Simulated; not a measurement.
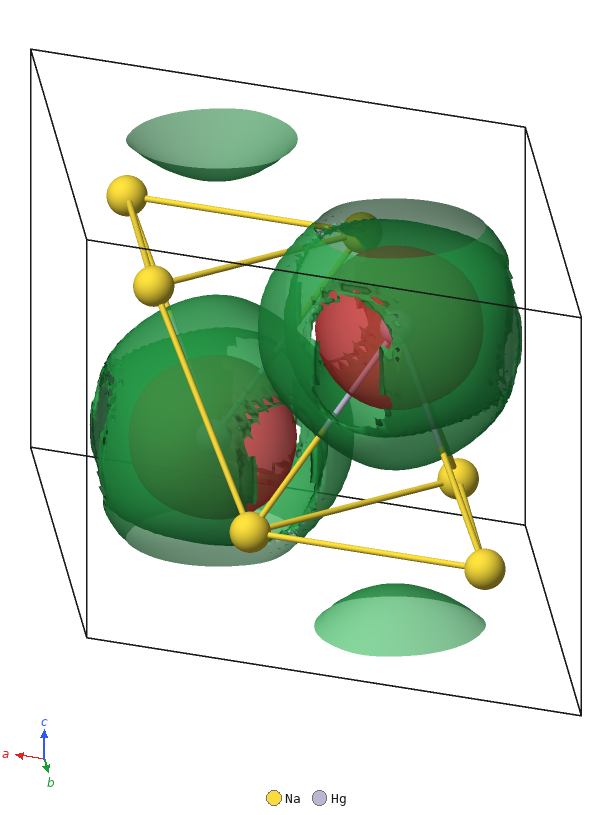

Na3Hg. Bonding charge density, ρ(crystal) − Σ ρ(neutral atoms): green surfaces at +0.01 and red ones at −0.01 e/Å³, in the conventional cell seen at an oblique angle (the regions close to the nuclei are left out). Cores are masked to 1.0 Å (Na) and 0.9 Å (Hg).

Space group P6_3/mmc. The cell comes from a database of computed structures, not from a measurement.

Theory: DFT PBE, scalar-relativistic, plane waves, PAW.

In a PAW calculation such maps are meaningful between the atoms, not at the nuclei.

Input file:

```
crystal:
  lattice:
    - [6.9286822334, 0.0, 0.0]
    - [-3.4643411167, 6.0004148288, 0.0]
    - [0.0, 0.0, 5.44258841]
  atoms:
    - { symbol: Na, position: [0.35039518, 0.17519759, 0.75] }
    - { symbol: Na, position: [0.82480241, 0.17519759, 0.75] }
    - { symbol: Na, position: [0.82480241, 0.64960482, 0.75] }
    - { symbol: Na, position: [0.64960482, 0.82480241, 0.25] }
    - { symbol: Na, position: [0.17519759, 0.82480241, 0.25] }
    - { symbol: Na, position: [0.17519759, 0.35039518, 0.25] }
    - { symbol: Hg, position: [0.66666667, 0.33333333, 0.25] }
    - { symbol: Hg, position: [0.33333333, 0.66666667, 0.75] }
basis:
  ecutwfc: 420
  fft_grid_basis: typed
kpoints:
  mp_grid: { grid: [6, 6, 6] }
hamiltonian:
  xc: pbe
  pseudopotentials: { kind: paw }
scf:
  occupations: { method: gaussian, width: 0.05 }
output:
  forces: true
  stress: true
  eigenvalues: true
  bader: true
  write_density: true
  volumetric_format: npy
  elf: true
```

Launched as:

```sh
dft run input.yaml --threads 2 --pin off --max-ram 4096MiB --backend cpu --events-out ev --progress --plain --runs-dir out
```

The picture shows the conventional cell (a = 6.93 Å, b = 6.93 Å, c = 5.44 Å, α = 90.00°, β = 90.00°, γ = 120.00°).

Read the map: where is density gained and where lost?

Na–Na (3.29 Å): Δρ is about zero at the midpoint.
Hg–Na (3.32 Å): Δρ is +0.011 e/Å³ at the midpoint.
Over the whole cell, outside the masked cores, the largest gain, 0.013 e/Å³, lies 1.5 Å from a mercury nucleus and 2.2 Å from a sodium one, and the largest loss lies at the edge of the masked core of Hg.
The rearranged charge, half the integral of |Δρ|, is about 0.09 e an atom.

The run took 53 s on 2 threads of Arm Neoverse N1 (shared host), peak memory 0.61 GiB.
